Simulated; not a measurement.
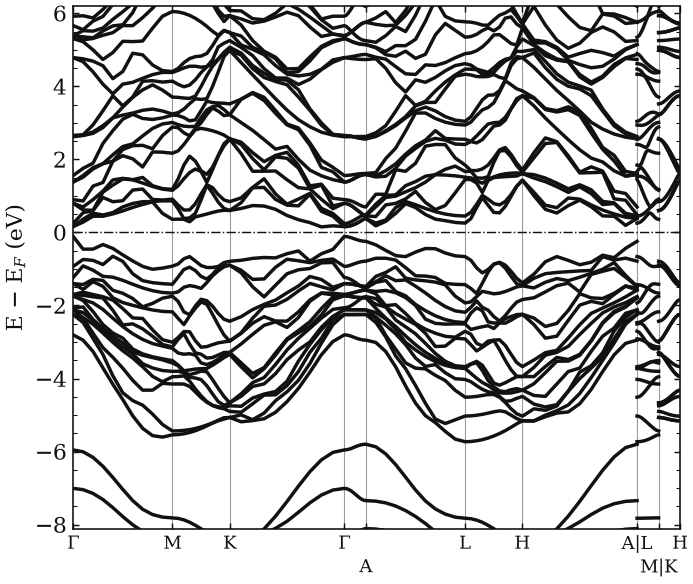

Band structure. Energies are counted from the Fermi level.

Question: Which Bravais lattice do the labels of the path belong to?

Answer: A hexagonal (primitive) lattice: the path Γ–M–K–Γ–A–L–H–A|L–M|K–H runs through the special points of its Brillouin zone.

Calculation on Ge2Sb2Te5, space group P-3m1 (No. 164), 9 atoms in the cell; a = 4.294 Å, c = 17.101 Å (hexagonal axes).

Method: RPBE, built-in PAW, no spin polarisation, no spin-orbit coupling, 7×7×2 k mesh, 420 eV cutoff, Fermi-Dirac smearing of 0.05 eV.

Question: Is there a gap? Give its size, its kind and where the band edges lie.

Answer: The bands leave a gap. The gap along this path is 0.26 eV, from the valence-band top at Γ to the conduction-band bottom between K and Γ; the smallest direct gap, at Γ, is only slightly larger at 0.27 eV. At Γ the lowest conduction band lies only 0.01 eV higher.

Question: How many bands meet at the valence-band top?

Answer: The top valence level at Γ is a single band, not degenerate (spin aside).

Question: What are the direct gaps at H, L and K?

Answer: The direct gaps are 2.81 eV at H, 0.92 eV at L and 1.39 eV at K.

Spin-orbit coupling is left out, which matters for Te, Sb and Ge and can close so small a gap. The PAW data sets were made with another functional. LDA, GGA and most meta-GGA functionals understate gaps. The cell comes from a database of computed structures, and whether it is the stable form of this composition wasn't checked.

A run of the RPBE band structure behind this (9 atoms in its input) took 25 s on 4 threads of Arm Neoverse V2, with a peak memory of 1.6 GiB. The command was `dft run input.yaml --threads 4 --pin off --max-ram 11264MiB --backend cpu --events-out ev --progress --plain --runs-dir out`. The host was shared, and the program was a development build.
